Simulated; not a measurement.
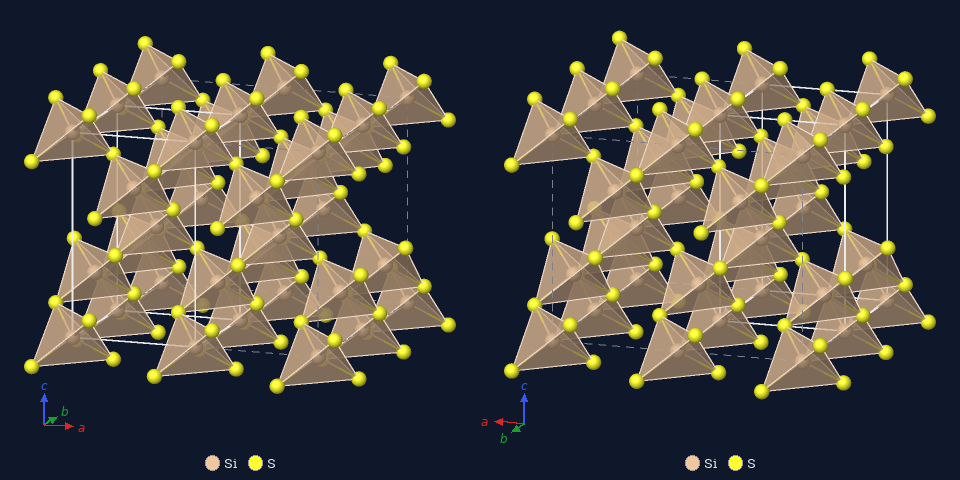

Polyhedra are drawn about Si (bonds: S–Si below 2.4 Å); other atoms are plain spheres. Two views of the same piece.

The compound is SiS₂ (space group I-42d, No. 122), taken as a calculation's input that goes back to an entry of the Crystallography Open Database (an earlier step may have relaxed or displaced it).

Sharing among the drawn polyhedra:

| site | polyhedron | corner-sharing neighbours | edge-sharing | face-sharing | bond (Å) |
| --- | --- | --- | --- | --- | --- |
| Si | SiS4 tetrahedron | 4 | 0 | 0 | 2.13 |

They form a three-dimensional framework of corner-sharing tetrahedra.

Timing: the PBE single point behind this (18 atoms in its input) took 1.8 s of wall time on 4 threads (processor not recorded). The program was a development build.
